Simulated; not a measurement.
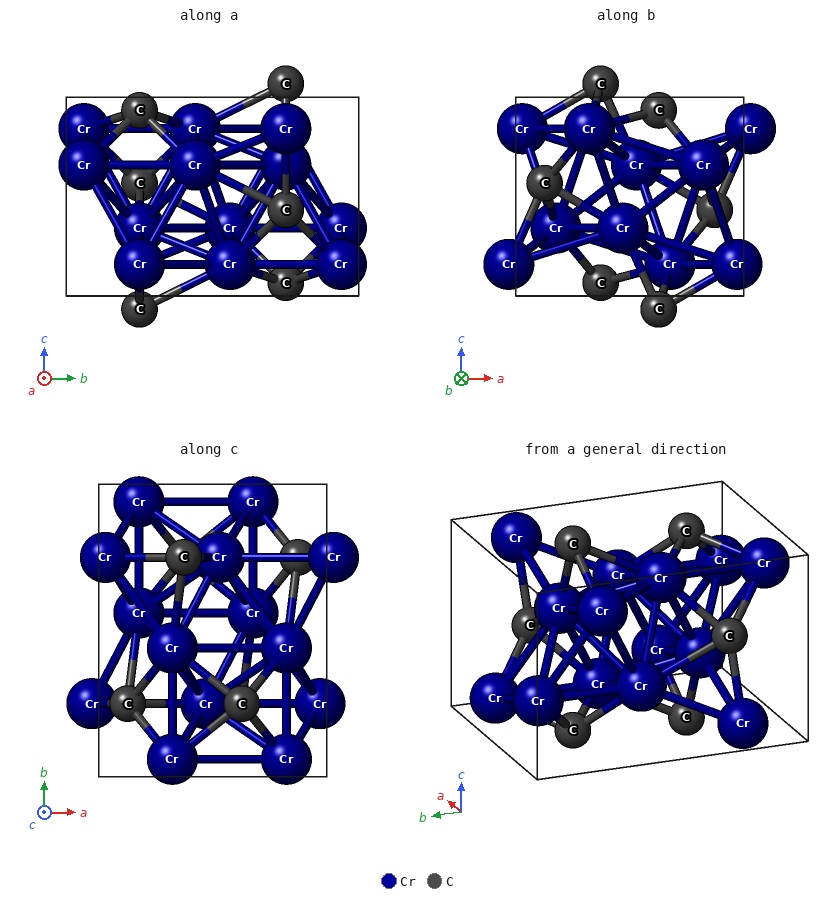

Crystal structure, ball-and-stick style, seen along the a axis, along the b axis, along the c axis and from a general direction. The frame is the conventional unit cell; atoms at its boundary are shown with their periodic copies.

Q: What is the chemical formula?

A: Cr$_{3}$C. The cell holds 12 Cr, 4 C, counting shared atoms by their share.

Q: Lattice type?

A: Primitive orthorhombic.

Q: Which space group does it belong to?

A: Pnma (No. 62), with Cr on 8d, Cr on 4c and C on 4c.

The starting point was a structure listed in the Materials Project. The geometry comes from a coarse first relaxation with the program, DFT PBE, scalar-relativistic, plane waves, PAW.

The PBE cell relaxation behind this (16 atoms in its input) took 72 s (wall time) on 4 threads of Arm Neoverse V1, with a peak memory of 0.91 GiB. The host was shared, so the time is rough. The program was a development build.
